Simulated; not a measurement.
## WS₂: single-point calculation (part 2 of 2)

The same run, continued: WS₂ (slab, 18 atoms in the cell); DFT PBE+D3(BJ), scalar-relativistic, plane waves, PAW, no spin polarisation; cutoff 420 eV, 9×9×1 k-mesh, Gaussian smearing of 0.1 eV. The structure derives from an entry of the Crystallography Open Database. It belongs to a series of runs on one base structure; here: the substrate alone at its places in the stack.

Geometry of the input (Å; fractional positions):
```
5.4684  0.0000  0.0000
-2.7342  4.7358  0.0000
0.0000  0.0000  31.7594
S  0.3331  0.3337  0.2281
S  0.6664  0.0004  0.2281
S  -0.0003  0.6671  0.2281
W  0.6664  0.6670  0.2777
W  -0.0003  0.3337  0.2777
W  0.3331  0.0004  0.2777
S  0.3331  0.3337  0.3272
S  0.6664  0.0004  0.3272
S  -0.0002  0.6671  0.3272
S  -0.0005  0.0004  0.4190
S  0.3330  0.6671  0.4190
S  0.6662  0.3336  0.4190
W  0.3328  0.3337  0.4686
W  0.6662  0.0002  0.4686
W  -0.0003  0.6672  0.4686
S  -0.0003  0.0003  0.5182
S  0.3328  0.6670  0.5182
S  0.6662  0.3339  0.5180
```

### Output, continued
```
--- Band table (eV; the first three rows and the last of 41) ---
  k-point 0: bands = ["-73.1300", "-73.1089", "-73.1087", "-73.0572", "-73.0360", "-73.0359", "-37.5192", "-37.5186", "-37.4835", "-37.4834", "-37.4451", "-37.4450", "-37.4296", "-37.4098", "-37.4098", "-37.3561", "-37.3535", "-37.3535", "-37.2801", "-37.2800", "-37.2486", "-37.2486", "-37.1750", "-37.1750", "-14.1265", "-13.9588", "-12.5332", "-12.2613", "-11.5503", "-11.5468", "-11.4762", "-11.4762", "-11.4736", "-11.4728", "-11.3907", "-11.3906", "-5.9590", "-5.3434", "-5.0755", "-5.0748", "-5.0028", "-5.0026", "-4.6658", "-4.6641", "-4.5636", "-4.5635", "-3.7656", "-3.7645", "-3.7484", "-3.7477", "-3.1434", "-3.1428", "-3.1023", "-3.1004", "-2.4995", "-2.4980", "-2.4487", "-2.4486", "-2.0440", "-2.0439", "-1.9618", "-1.9618", "-1.9478", "-1.6829", "-1.6750", "-1.5370", "-1.5369", "-0.7948", "-0.7943", "-0.7735", "-0.7111", "-0.7110", "0.4957", "0.7819", "0.7819", "0.8702", "0.8706", "1.2778", "2.7091", "2.7093", "2.7874", "2.7874", "3.6998", "3.7000", "3.7826", "3.7829", "3.8734", "3.8736", "3.9553", "3.9554", "4.0197", "4.0203", "4.0653", "4.0673", "4.8865", "4.8866"]
  k-point 1: bands = ["-73.1293", "-73.1093", "-73.1091", "-73.0564", "-73.0364", "-73.0363", "-37.5435", "-37.5373", "-37.4697", "-37.4635", "-37.4548", "-37.4509", "-37.4269", "-37.3811", "-37.3772", "-37.3550", "-37.3547", "-37.3534", "-37.2816", "-37.2812", "-37.2635", "-37.2521", "-37.1899", "-37.1786", "-14.0564", "-13.8887", "-12.5045", "-12.2371", "-11.6233", "-11.6022", "-11.5418", "-11.5251", "-11.4977", "-11.4930", "-11.4198", "-11.4150", "-5.8758", "-5.2601", "-5.0045", "-4.9830", "-4.9436", "-4.9066", "-4.8837", "-4.8567", "-4.8072", "-4.7400", "-3.6379", "-3.5307", "-3.5223", "-3.4807", "-3.0614", "-3.0313", "-3.0167", "-2.8805", "-2.6326", "-2.5804", "-2.4878", "-2.4744", "-2.2300", "-2.1478", "-2.0890", "-1.9752", "-1.8931", "-1.5859", "-1.5603", "-1.4561", "-1.4232", "-1.2412", "-0.9158", "-0.8315", "-0.7064", "-0.4246", "0.4860", "0.5982", "0.6262", "0.6879", "0.7247", "1.1813", "2.9266", "2.9273", "3.0058", "3.0167", "3.6481", "3.6864", "3.7315", "3.7580", "3.7891", "3.8624", "3.8857", "3.9643", "4.0740", "4.0982", "4.1197", "4.1633", "4.6412", "4.7223"]
  k-point 2: bands = ["-73.1271", "-73.1107", "-73.1099", "-73.0543", "-73.0378", "-73.0370", "-37.5741", "-37.5454", "-37.5003", "-37.4716", "-37.4193", "-37.4133", "-37.4023", "-37.3601", "-37.3573", "-37.3457", "-37.3396", "-37.3287", "-37.3049", "-37.2867", "-37.2838", "-37.2627", "-37.2313", "-37.1891", "-13.8521", "-13.6846", "-12.4207", "-12.1667", "-11.8559", "-11.7463", "-11.7136", "-11.6235", "-11.5978", "-11.5519", "-11.4996", "-11.4677", "-5.6384", "-5.3193", "-5.2100", "-5.0256", "-5.0235", "-4.9053", "-4.7992", "-4.7129", "-4.6543", "-4.5928", "-3.6476", "-3.4641", "-3.4173", "-3.3219", "-2.8603", "-2.7321", "-2.7031", "-2.6971", "-2.6187", "-2.6117", "-2.6029", "-2.5739", "-2.4115", "-2.3095", "-2.1074", "-1.7850", "-1.7533", "-1.7028", "-1.4791", "-1.3138", "-1.2877", "-1.2835", "-1.2023", "-1.1584", "-0.6396", "-0.2565", "0.2565", "0.3484", "0.3837", "0.4186", "0.4985", "0.8819", "3.1035", "3.2947", "3.3215", "3.3973", "3.3996", "3.4805", "3.5603", "3.6278", "3.6743", "3.7683", "4.1371", "4.1973", "4.2241", "4.3196", "4.3290", "4.3362", "4.4041", "4.4790"]
  k-point 40: bands = ["-73.1217", "-73.1145", "-73.1115", "-73.0489", "-73.0417", "-73.0386", "-37.5941", "-37.5208", "-37.5203", "-37.4470", "-37.4070", "-37.3998", "-37.3739", "-37.3631", "-37.3474", "-37.3434", "-37.3333", "-37.3263", "-37.3004", "-37.2908", "-37.2896", "-37.2738", "-37.2698", "-37.2172", "-13.2930", "-13.1294", "-12.4164", "-12.2739", "-12.1921", "-11.9768", "-11.9550", "-11.8447", "-11.8354", "-11.6874", "-11.6687", "-11.5662", "-5.6395", "-5.5291", "-5.0765", "-4.9788", "-4.8165", "-4.5072", "-4.4933", "-4.3438", "-4.0003", "-3.8847", "-3.7322", "-3.6864", "-3.6110", "-3.5309", "-3.4906", "-3.4639", "-3.0457", "-2.8717", "-2.6672", "-2.6570", "-2.5912", "-2.5686", "-2.0522", "-1.9524", "-1.7315", "-1.6237", "-1.4873", "-1.3678", "-1.2777", "-1.1736", "-1.0398", "-0.9578", "-0.8978", "-0.7690", "-0.7560", "-0.3965", "-0.0877", "0.0064", "0.0096", "0.0295", "0.1143", "0.1516", "2.8257", "2.8357", "3.1782", "3.2781", "3.4609", "3.5306", "3.5771", "3.7095", "3.7543", "3.8824", "3.9227", "4.0446", "4.0541", "4.1505", "4.1900", "4.4150", "4.8103", "4.9478"]
```

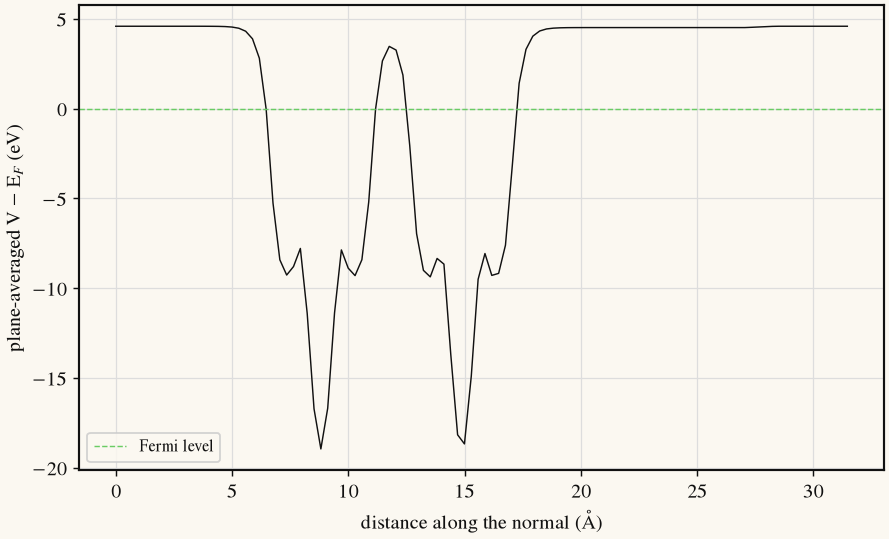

*Plane average of the electrostatic potential energy of an electron across the cell, from the Fermi level.*

The vacuum level lies 4.52 eV above the Fermi level on the upper side and 4.59 eV on the lower.

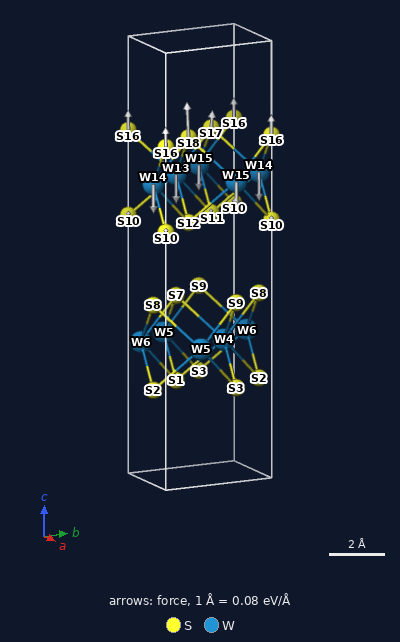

*Forces on the atoms as white arrows (ball-and-stick view of the cell of the calculation, with the vacuum cut short, seen slightly off an axis; atoms are numbered from 1 in the order of the input); the smallest are left out.*

The largest act on S18 (0.11 eV/Å); W13, W14 (0.09 eV/Å); W15 (0.08 eV/Å); S16 (0.06 eV/Å), among others. The geometry is not a stationary point of this energy.

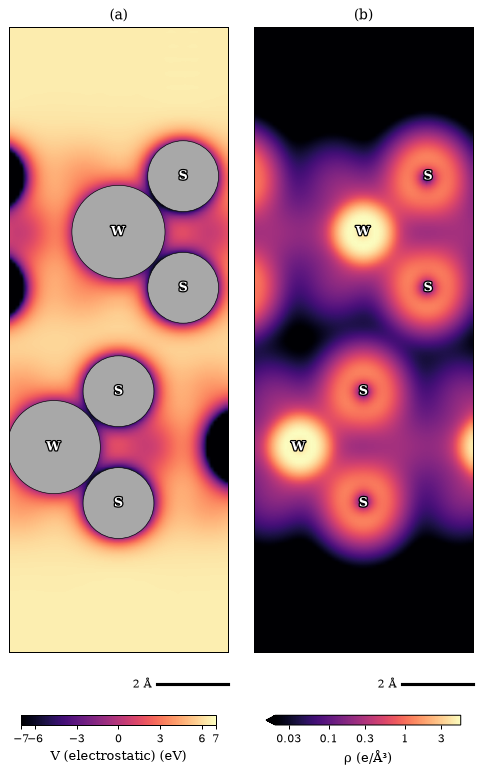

*(a) electrostatic potential energy of an electron; (b) valence electron density on the (010) plane of the calculation cell, a cut from vacuum to vacuum. Grey discs, where drawn, cover atomic cores.*

W–S (2.41 Å): ρ at the midpoint is about 0.63 e/Å³. The density dies away to nearly zero in the vacuum. The fields are those of the smooth PAW valence density.

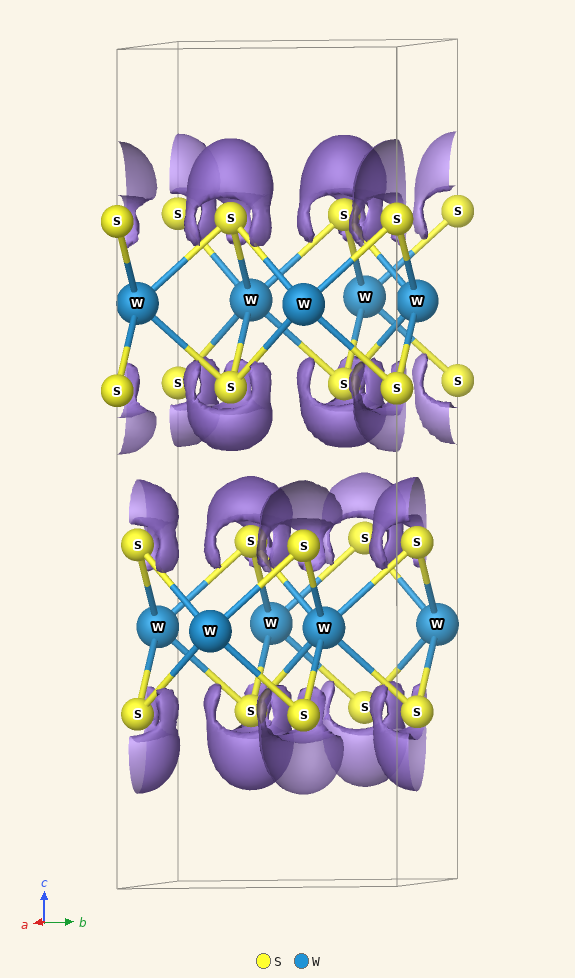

*Isosurface of the ELF at 0.85 (purple), seen at an oblique angle. Only the valence region is drawn (cores and ρ < 0.01 e/Å³ removed). Sticks mark near contacts.*

Profiles from the grid: W–S (2.41 Å): the ELF is about 0.50 at the midpoint.

Run time: a run of the PBE+D3(BJ) single point behind this (18 atoms in its input) took 76 s (wall time) on 8 threads of Arm Neoverse V2, with a peak memory of 4.4 GiB. Command: `dft run input.yaml --threads 8 --pin off --max-ram 20480MiB --backend cpu --events-out ev --progress --plain --runs-dir out`. The host was shared, so the time is rough. The program was a development build.
